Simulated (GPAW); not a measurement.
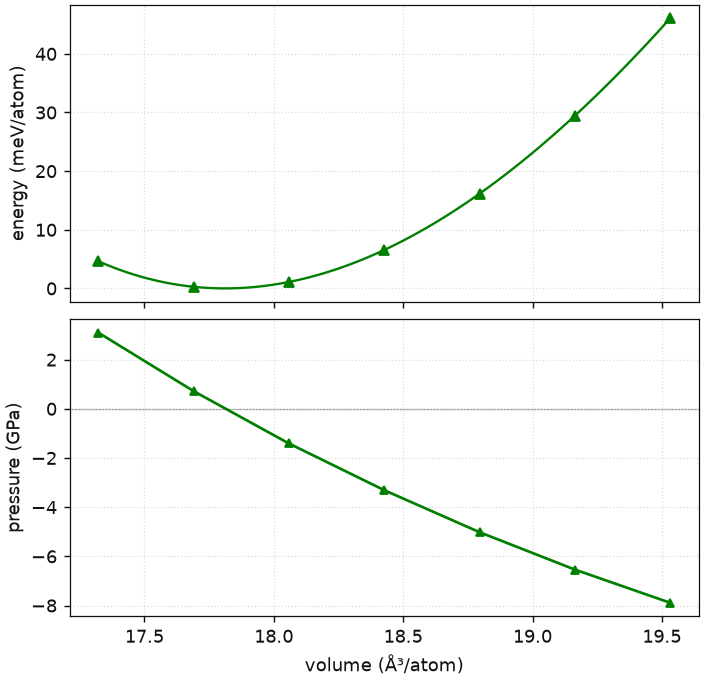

Plotted: energy and pressure against volume for Si, space group Ia-3 (No. 206).

Cell as given: a = 5.764 Å, b = 5.764 Å, c = 5.764 Å, α = 109.47°, β = 109.47°, γ = 109.47°; 8 atoms.

Method: PAW DFT in plane waves, on a grid or in atomic orbitals, no spin polarisation; energies at scaled volumes of the given cell, shape and fractions fixed, counted from the fit's minimum, third-order Birch-Murnaghan fit (GPAW 26.7.0). Level: LDA.

```
         setting                                 value
          k mesh                                 6×6×6
     occupations                           Fermi–Dirac
  smearing width                               0.05 eV
      potentials  GPAW PAW data sets (gpaw data 1.2.1)
     wave cutoff                                600 eV
program settings                              basis pw
```

The numbers behind the figure:

```tsv
volume (Å³/atom)	energy (meV/atom)	pressure (GPa)
17.32	4.64	3.10
17.69	0.28	0.72
18.06	1.10	-1.41
18.43	6.56	-3.31
18.80	16.16	-5.02
19.16	29.48	-6.54
19.53	46.09	-7.89
```

Limits of the calculation: the atomic fractions, and in a volume scan the shape, are frozen while scaling, which makes layered, chain and framework solids too stiff.

Time and hardware: the LDA equation of state behind this (8 atoms in its input) took 13 min (wall time) on one thread of Arm Neoverse V2. The host was shared with other jobs.
